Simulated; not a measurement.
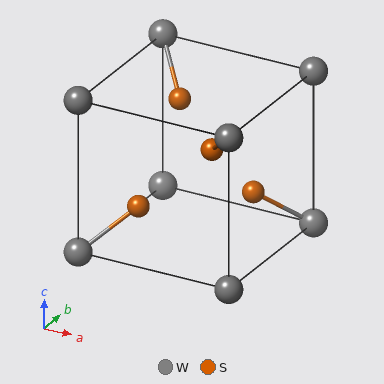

Shown here is a ball-and-stick view of the crystal, taken from a general direction. The lines enclose the conventional unit cell; boundary atoms appear with their images.

What structure is drawn here?

Formula: WS₄. Space group: P-42m (No. 111). Lattice: primitive tetragonal. In the cell are 1 W, 4 S, which makes 1 formula unit. Each W has four S in a tetrahedral arrangement. Each S atom is coordinated by one W. The bonds build separate WS4 groups.

Provenance: a structure based on an entry of the Materials Project. The picture shows the end point of a geometry optimisation with the program, DFT PBE+D3(BJ), scalar-relativistic, plane waves, PAW.

Timing: the PBE+D3(BJ) cell relaxation behind this (5 atoms in its input) needed 88 s of wall time on 2 threads of Arm Neoverse V1, with a peak memory of 0.5 GiB. The host was shared with other jobs. The program was a development build.
